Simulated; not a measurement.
H: several calculations on one system

**1. Relaxation**

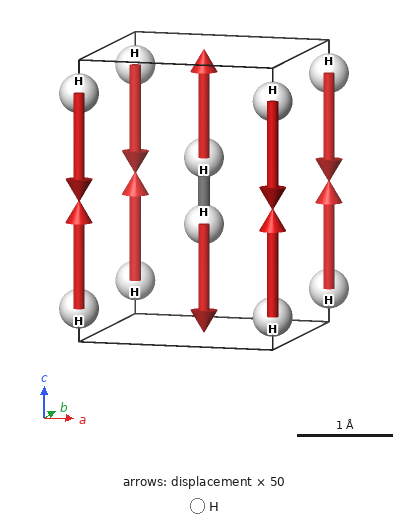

A relaxation of a crystal of H (set up in I4/mmm). The starting structure is drawn; red arrows show the displacements (the part carried along by the change of the cell is left out), 50 times their true length.

The picture is a ball-and-stick view of the conventional cell (2 times the calculation's cell), seen slightly off an axis. Lengths and directions refer to the drawn axes.

Case: relaxed at 60 GPa.

Computed with DFT r2SCAN, scalar-relativistic, plane waves, PAW. Set-up: plane-wave cutoff 500 eV; k-point mesh 14 × 14 × 14; occupations gaussian; smearing width 0.02 eV; target pressure 60 GPa; no spin polarisation; cell and atoms relaxed; force threshold 0.008 eV/Å; at most 50 steps.

Question: What did the optimiser do to the structure, and how much energy did it gain?

Answer: The energy rises by 0.296 eV per cell of the calculation in 4 accepted moves (6 points after the start). With the target pressure of 60 GPa, the enthalpy E + pV changes by −81.2 meV per cell of the calculation. Largest force component: 0.68 eV/Å at the start, 0.0025 eV/Å at the end. The pressure goes from 41.31 to 59.98 GPa. At 2 points the geometry stayed and the basis and grid were re-selected for the new cell (energy shift of 0.7 meV per cell of the calculation at most each time). The largest moves relative to the cell, 0.023 Å, are those of H atoms. Cell: a = b 2.122 → 2.007 Å (−5.4 %), c 2.999 → 2.853 Å (−4.9 %). Volume −14.9 %. Among the contacts that change: H–H 0.708 → 0.720 Å. The space group stays I4/mmm (No. 139).

**2. Relaxation**

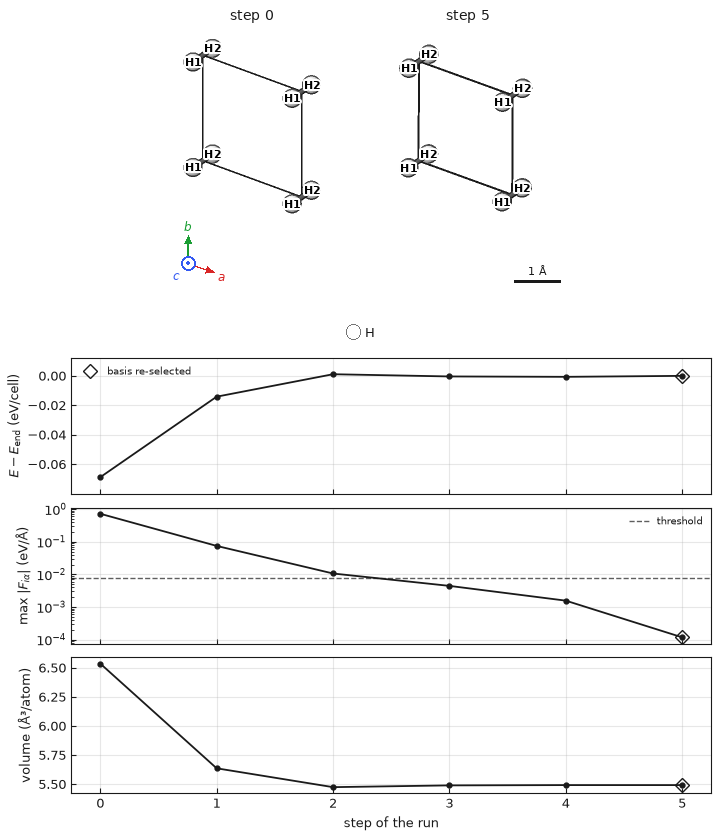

First and last geometry of a relaxation of crystalline H (set up in I4/mmm), with the history of the run. A ball-and-stick model of the cell of the calculation, seen along the c axis.

Case: relaxed at 8 GPa.

The calculation used DFT r2SCAN, scalar-relativistic, plane waves, PAW.

Input
```yaml
crystal:
  lattice:
    - [-1.3329846018, 1.3329846018, 1.8392522111]
    - [1.3329846018, -1.3329846018, 1.8392522111]
    - [1.3329846018, 1.3329846018, -1.8392522111]
  atoms:
    - { symbol: H, position: [0.9021152165, 0.9021152165, 0.0] }
    - { symbol: H, position: [0.0978847835, 0.0978847835, 0.0] }
basis:
  ecutwfc: 500
kpoints:
  mp_grid: { grid: [12, 12, 12] }
hamiltonian:
  xc: r2scan
scf:
  occupations: { method: gaussian, width: 0.02 }
output:
  forces: true
  stress: true
  eigenvalues: true
relax:
  adjacent_minimum: "off"
  f_tol: 0.008
  max_steps: 50
  cell: { stress_tol: 0.08, p_target: 8.0 }
```

Q: Read the history and describe the run.

A: It converged. The largest moves relative to the cell, 0.026 Å, are those of H1 and H2. H1 goes along [−1 −1 0]. Cell: a = b = c 2.634 → 2.489 Å (−5.5 %), α 119.2° → 119.5°, β 119.2° → 119.5°, γ 91.4° → 90.9°. Volume −16.0 %. Near-neighbour distances that change, for instance: H1–H2 0.720 → 0.736 Å. The space group stays I4/mmm (No. 139). The energy rises by 68.8 meV per cell of the calculation in 4 accepted moves (5 points after the start). With the target pressure of 8 GPa, the enthalpy E + pV changes by −35.4 meV per cell of the calculation. Largest force component: 0.73 eV/Å at the start, 0.00012 eV/Å at the end. Pressure: 6.14 GPa at the start and 7.94 GPa at the end. At 1 point the geometry stayed and the basis and grid were re-selected for the new cell (energy shift of 0.7 meV per cell of the calculation at most each time). The run took roughly 8 core-seconds on a shared host.

**3. Series**

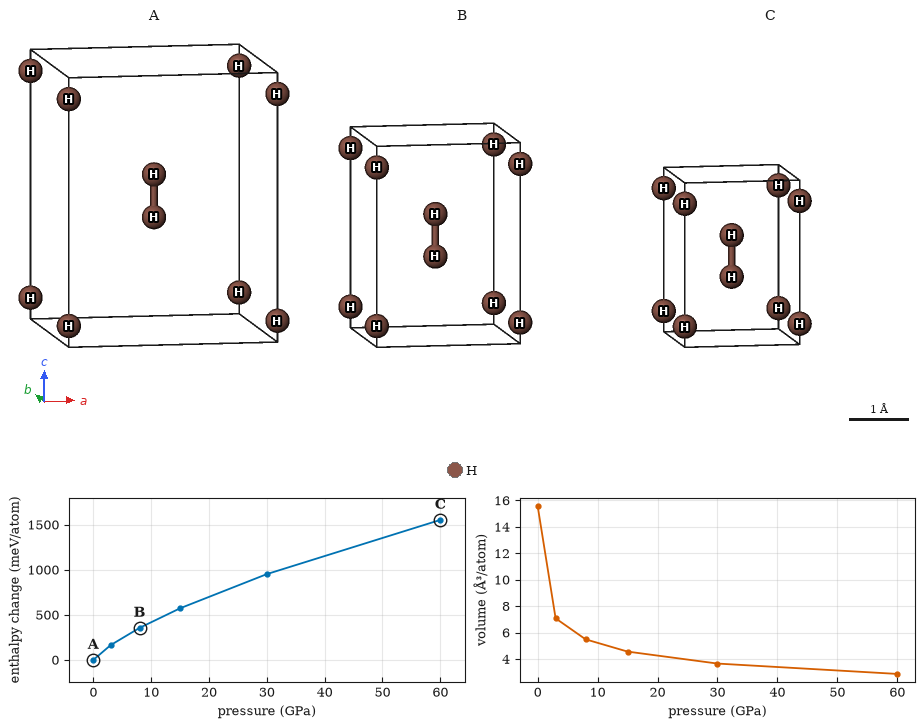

Members of a series of calculations on crystalline H (set up in I4/mmm), marked on the first curve. Style: ball-and-stick. Shown: the conventional cell (2 times the calculation's cell), slightly off an axis. Lengths and directions refer to the drawn axes.

Level of theory: DFT r2SCAN, scalar-relativistic, plane waves, PAW. Settings: plane-wave cutoff 500 eV; occupations gaussian; smearing width 0.02 eV; no spin polarisation. The k-mesh is chosen for each cell (10×10×10, 12×12×12, 14×14×14).

Describe the series.

Answer. The structure is relaxed at several pressures. A (pressure 0.0 GPa): enthalpy change 0.0 meV/atom, volume 15.59 Å³ per atom. B (pressure 8.0 GPa): enthalpy change 356 meV/atom, volume 5.49 Å³ per atom. C (pressure 60.0 GPa): enthalpy change 1553 meV/atom, volume 2.87 Å³ per atom. The rest compares A with C. The volume changes by −81.6 %, with a = b 3.650 → 2.007 Å (−45.0 %), c 4.680 → 2.853 Å (−39.0 %). Some distances before and after: H–H 0.742 → 0.720 Å.
